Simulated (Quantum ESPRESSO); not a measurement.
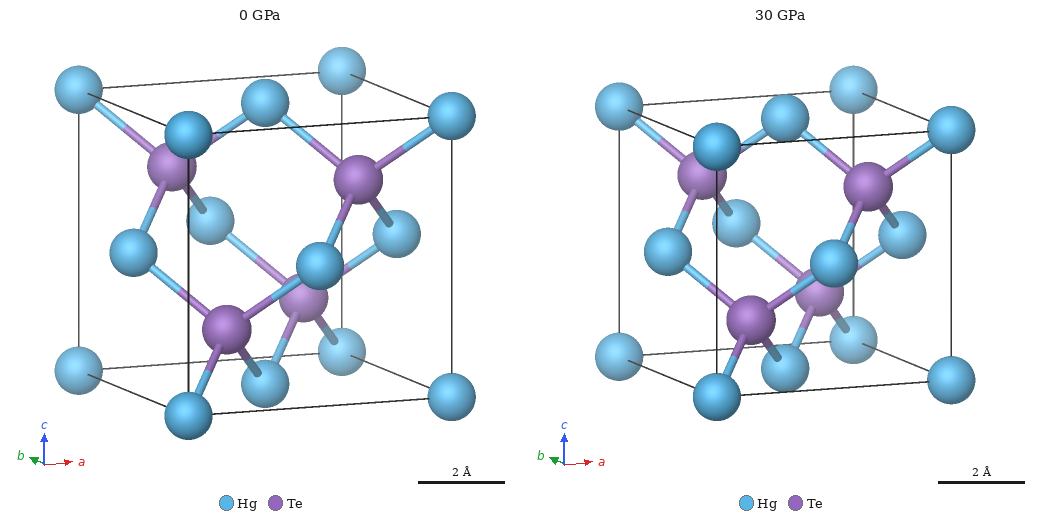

HgTe, zinc blende type, space group F-43m (No. 216), relaxed (cell and atoms) under a series of hydrostatic pressures; the conventional cell is drawn at the lowest and the highest, to one scale (sticks follow a distance rule). The start was a structure as deposited in the Crystallography Open Database.

Alike in all runs: Quantum ESPRESSO 7.5; functional PBE; potentials SSSP 1.3 efficiency PBE; cutoff 939 eV; k mesh 7 × 7 × 7 on the run's cell of 2 atoms; occupations fermi-dirac, width 0.05 eV; no spin polarisation; no spin-orbit coupling.

```tsv
pressure (GPa)	volume (Å³/atom)	a (Å)
0.0	36.843	6.655
2.0	?	?
5.0	33.066	6.419
10.0	30.784	6.268
20.0	27.895	6.066
30.0	26.011	5.926
```

Fit a third-order Birch-Murnaghan equation to the rows given and use it to fill in the volume that is left out.

The fit gives V0 = 36.86 Å³/atom, B0 = 35 GPa and B0′ = 5.2, which puts the volume at 2.0 GPa at 35.04 Å³/atom. The run gave volume 35.034 Å³/atom; a 6.544 Å.

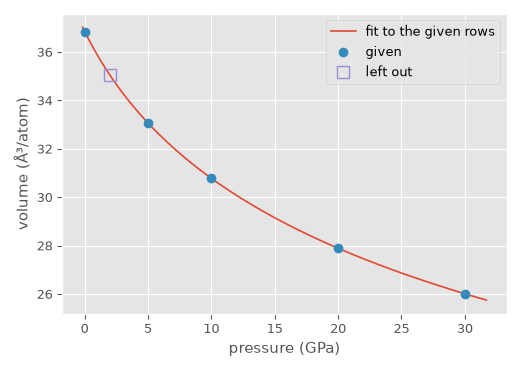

Volume against pressure, with the fit. The structure was kept in its own symmetry, so a change to another phase within this range wouldn't be seen.

Caveat: spin-orbit coupling is left out, which matters for Hg, if less for volumes and forces than for levels.

Time and hardware: 6 timed runs behind this (PBE cell relaxation; inputs of 2 atoms) took 2.6 to 4.5 min of wall time each (median 3.8 min), on one thread of Arm Neoverse V1. Launch command: `OMP_NUM_THREADS=1 pw.x -in pw.in > pw.out`. The hosts were shared with other jobs.
